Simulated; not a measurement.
## Energy of LiAl₃ along an even scaling of the cell

System: LiAl₃ (4 atoms in the cell).
Method: Kohn-Sham DFT of a periodic cell, PBE, built-in PAW, no spin polarisation.

The 6 runs differ only in the geometry, by an even scaling of the cell at fixed fractional positions. The structure derives from a Materials Project entry.

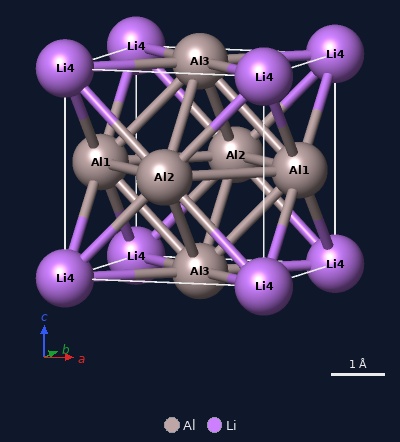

Figure 1. The structure of run 4 (ball-and-stick view of the cell of the calculation, seen slightly off an axis; atoms are numbered from 1 in the order of the input).

### Input of run 4
```yaml
crystal:
  lattice:
    - [3.995837, 0.0, 0.0]
    - [0.0, 3.995837, 0.0]
    - [0.0, 0.0, 3.995837]
  atoms:
    - { symbol: Al, position: [0.0, 0.5, 0.5] }
    - { symbol: Al, position: [0.5, 0.0, 0.5] }
    - { symbol: Al, position: [0.5, 0.5, 0.0] }
    - { symbol: Li, position: [0.0, 0.0, 0.0] }
hamiltonian:
  xc: pbe
  pseudopotentials: { kind: paw }
kpoints:
  mp_grid: { grid: [7, 7, 7] }
scf:
  occupations: { method: fermi_dirac, width: 0.05 }
output:
  forces: true
  stress: true
  eigenvalues: true
```

Command:
```bash
dft run input.yaml --threads 2 --pin off --max-ram 5120MiB --backend cpu --events-out ev --progress --plain --runs-dir out
```

Lattice vectors (Å) and fractional positions of run 4:
```
   3.995837    0.000000    0.000000
   0.000000    3.995837    0.000000
   0.000000    0.000000    3.995837
Al  0.000000  0.500000  0.500000
Al  0.500000  0.000000  0.500000
Al  0.500000  0.500000  0.000000
Li  0.000000  0.000000  0.000000
```

Run 2 differs from it as follows:
```diff
-    - [3.995837, 0.0, 0.0]
-    - [0.0, 3.995837, 0.0]
-    - [0.0, 0.0, 3.995837]
+    - [3.9418325826, 0.0, 0.0]
+    - [0.0, 3.9418325826, 0.0]
+    - [0.0, 0.0, 3.9418325826]
```

### Results, with one run withheld

```csv
run,volume per atom (Å³),"free energy per atom, from the lowest run given (meV)",pressure (GPa)
1,14.993,24.64,6.43
2,15.312,?,?
3,15.631,6.12,2.99
4,15.950,1.67,1.51
5,16.269,0.00,0.18
6,16.588,0.85,−1.02
```

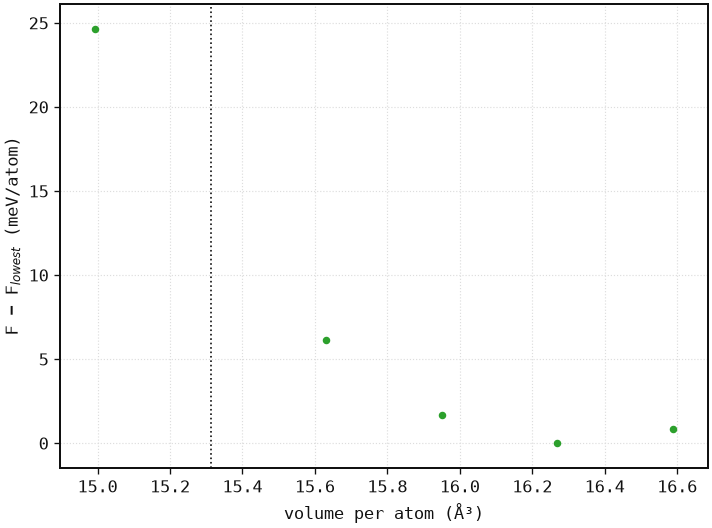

Figure 2. Free energy per atom of the runs given; the dotted line marks run 2.

Fit the runs given and predict run 2.

A cubic polynomial in V^(−2/3) (the Birch–Murnaghan form), fitted to the 5 runs given, misses them by under 0.01 meV per atom. With x = V^(−2/3) − 0.15835 Å⁻², it reads F = 2.5132 + 1753.3 x + 3.0346e+05 x² + 2.4632e+05 x³ (meV per atom). At run 2 it gives 13.67 meV per atom, and the run itself gives 13.67. The slope of the fit gives a pressure −dF/dV of 4.62 GPa there, and the run prints 4.62 GPa. The fit has its minimum at 16.316 Å³ per atom, where V d²F/dV² gives 63.6 GPa: the bulk modulus at this level, since symmetry fixes the shape and the positions.

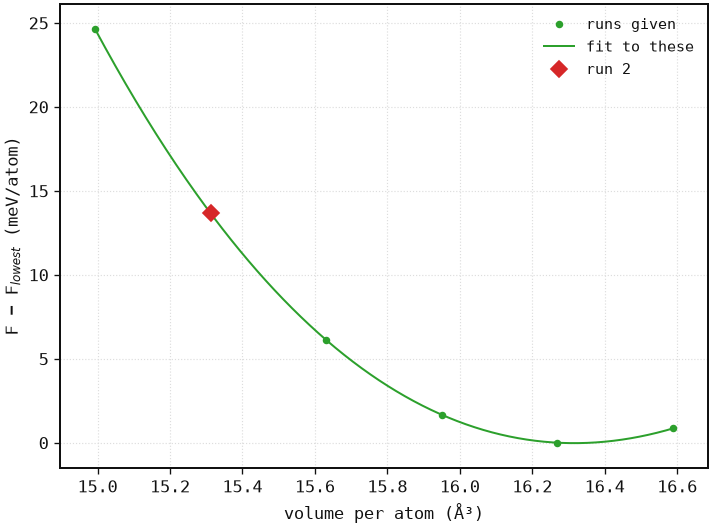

Figure 3. The fit and the withheld run.

### Output, shortened to warnings, some set-up lines, iterations and results (run 2)
```
Basis set: ecut = 420 eV, 1213 PW (Γ), exchange–correlation on 54×54×54 points (8 copies of the dense FFT grid, shifted against one another)
Symmetry: 48 space group operations
k-points: 20 of 343
Initial density: superposition of atomic densities (neutral atoms: chi_scale 0, normalization atom), corrected by the library's trained network
[...]
SCF iter   1: F=—  HF=-1817.568852 eV  |F-HF|=—  |Δ(HF+E_count)|=         —  Δρ=1.28e-3  dr2=1.51e-3  ethr=1.77e-3  ⟨swp⟩=6.5  Hψ=1599  notcnv=0
SCF iter   2: F=—  HF=-1817.568519 eV  |F-HF|=—  |Δ(HF+E_count)|=   3.34e-4  Δρ=5.89e-4  dr2=1.96e-4  ethr=1.25e-5  ⟨swp⟩=1.4  Hψ=387  notcnv=0
SCF iter   3: F=—  HF=-1817.568542 eV  |F-HF|=—  |Δ(HF+E_count)|=   2.32e-5  Δρ=1.70e-4  dr2=1.73e-5  ethr=1.63e-6  ⟨swp⟩=1.0  Hψ=199  notcnv=0
SCF iter   4: F=—  HF=-1817.568501 eV  |F-HF|=—  |Δ(HF+E_count)|=   4.06e-5  Δρ=8.92e-6  dr2=3.69e-8  ethr=1.44e-7  ⟨swp⟩=1.6  Hψ=247  notcnv=0
SCF iter   5: F=-1817.568501 eV  HF=-1817.568501 eV  |F-HF|=1.78e-10  |Δ(HF+E_count)|=   9.41e-9  Δρ=1.06e-6  dr2=4.20e-10  ethr=3.08e-10  ⟨swp⟩=2.4  Hψ=322  notcnv=0
SCF iter   6: F=-1817.568501 eV  HF=-1817.568501 eV  |F-HF|=2.50e-12  |Δ(HF+E_count)|=  2.25e-10  Δρ=1.07e-7  dr2=4.19e-12  ethr=3.50e-12  ⟨swp⟩=1.2  Hψ=618  notcnv=0
SCF 1 converged in 6 iterations: F = -1817.568501 eV  dr2 = 4.19e-12
SCF converged after 6 iterations
Free energy (F): -1817.568501 eV
Harris-Foulkes:  -1817.568501 eV  (|F-HF|=2.50e-12)
Internal energy: -1817.556452 eV  (E = F + TS)
E sigma→0 (E₀):  -1817.562476 eV
Entropy (-TS):   -0.012050 eV (-3.012 meV/atom)
Fermi energy:    7.124010 eV
--- Per-component energies (eV) ---
  E_band       = -49.686065
  E_kinetic    = 91.569893
  E_local      = -90.521025  (includes V_loc(G=0)·N_el)
  E_nonlocal   = -1.101638
  E_hartree    = 37.869223
  E_xc         = -130.315939
  E_vxc        = -101.205378  (∫ρ·V_xc dr)
  E_paw        = -1423.581211  (= ΣΔE_a)
  E_vpaw       = -24.166374  (= ΣTr[D̂ρ^β])
  E_aug_tail   = 0.000010  (compensation charges beyond the density's cutoff)
  E_ewald      = -301.475765
  E_smearing   = -0.012050  (= −TS)
  E_closure    = 0.000000  (closes the sum)
  Σ components = -1817.568501   (vs F -1817.568501, Δ=0.00e0)
--- Forces (eV/Å), atoms counted from 1 ---
  atom   1  Al     0.00000000     0.00000000    -0.00000000
  atom   2  Al     0.00000000    -0.00000000    -0.00000000
  atom   3  Al     0.00000000    -0.00000000    -0.00000000
  atom   4  Li    -0.00000000    -0.00000000    -0.00000000
  max |Σ_I F_I| component: 1.27e-30 eV/Å
--- Stress (GPa, compression-positive) ---
        4.618861      -0.000000       0.000000
       -0.000000       4.618861       0.000000
       -0.000000       0.000000       4.618861
  P = ⅓ Tr σ = 4.6189 GPa (46.189 kbar)
```

Run times: 6 timed runs behind this (PBE single point; inputs of 4 atoms) took 0.59 to 0.65 s of wall time each (median 0.62 s), on 2 threads of Arm Neoverse V2. The hosts were shared with other jobs. The program was a development build.
